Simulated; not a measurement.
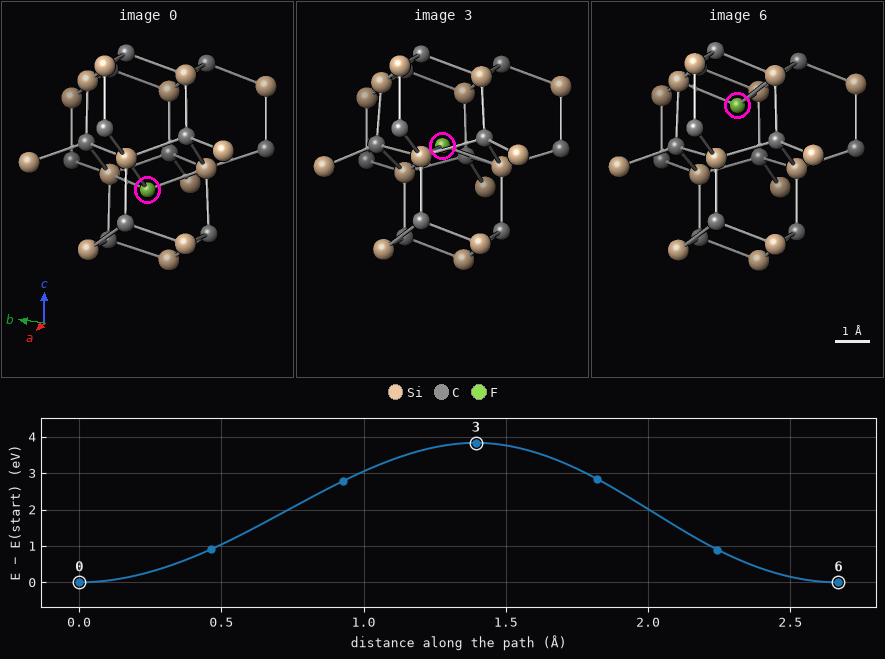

A nudged-elastic-band calculation for a defect cell of composition Si16C16F (cell charge −1) (33 atoms in the cell). Images are numbered from 0 (start) to 6 (end). Style: ball-and-stick. Shown: the atoms within 4.3 Å of the middle of the path, from a free direction. The moving atom is ringed, with any periodic copies. Bonds to atoms that aren't drawn are left out.

Method: DFT PBE, scalar-relativistic, plane waves, PAW. Set-up: plane-wave cutoff 420 eV; k-point mesh 2 × 2 × 2; Gaussian smearing 0.02 eV; 5 movable images; climbing image.

### What happens along the path, and what is the barrier?

The barrier is about 3.83 eV in both directions, with image 3 at the top; the ends have the same energy. The F atom travels furthest, 2.54 Å from end to end, along +c, on a straight line. At the highest image its nearest neighbour (Si) is 1.88 Å away, against 1.90 Å at the start, and the surrounding atoms stand up to 0.14 Å off the mean of their end positions. Breaking: 3 F–Si (1.90 → 2.57 Å). Forming: 3 F–Si (3.71 → 1.90 Å). The band is converged.

Limits of the set-up: the periodic images lie only 6.2 Å apart, so the values are limited by the cell's size; the cell is charged, on a uniform background, and energies carry no finite-size correction.

The PBE path search behind this (33 atoms in its input) took 5.1 min of wall time on 4 threads of Intel Xeon at 2.5 GHz (Skylake/Cascade Lake), with a peak memory of 2.1 GiB. The command was `dft run input.yaml --threads 4 --pin off --max-ram 8192MiB --backend cpu --events-out ev --progress --plain --runs-dir out`. The host was shared, and the program was a development build.
